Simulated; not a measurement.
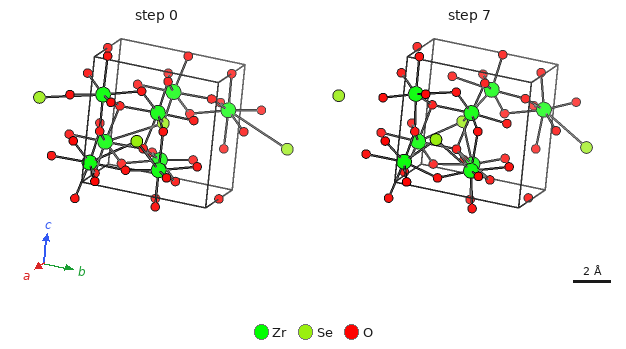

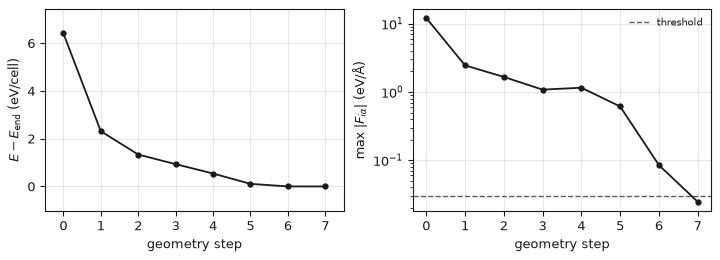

First and last geometry of a relaxation of a defect cell of composition Zr$_{8}$SeO$_{15}$, with the history of the run. Style: ball-and-stick. Shown: the cell of the calculation (origin shifted), slightly off an axis.

Computed with DFT PBEsol, scalar-relativistic, plane waves, PAW. Set-up: plane-wave cutoff 420 eV; k-point mesh 2 × 2 × 2; occupations gaussian; smearing width 0.02 eV; mesh shifted by (0.5, 0.5, 0.5); no spin polarisation; atoms relaxed in a fixed cell; force threshold 0.03 eV/Å; at most 40 steps.

> Did the run converge, and what did it change?

It converged. Over 7 geometry steps the energy falls by 6.418 eV per cell of the calculation. The largest force component goes from 12 to 0.025 eV/Å. The Se atom moves most: 0.93 Å along [−3 −3 −1]. By element the largest moves are Se 0.93 Å, O 0.46 Å, Zr 0.32 Å. The lattice vectors keep their values. Among the contacts that change: Se–Zr 3.729 → 2.802 Å, Se–Zr 3.764 → 4.668 Å, Se–Zr 3.928 → 3.179 Å, Se–Zr 2.152 → 2.695 Å. Bond angles that change, for instance: Zr–Se–Zr 129.3° → 150.5°, Zr–Se–Zr 108.7° → 87.9°, Zr–Se–Zr 146.3° → 125.5°.

Limits of the set-up: the periodic images lie only 6.7 Å apart, so the values are limited by the cell's size.

Cost: the PBEsol relaxation behind this (24 atoms in its input) took 38 s of wall time on 8 threads of Arm Neoverse V1, with a peak memory of 1 GiB. Command: `dft run input.yaml --threads 8 --pin off --max-ram 16384MiB --backend cpu --events-out ev --progress --plain --runs-dir out`. The host was shared, so the time is rough. The program was a development build.
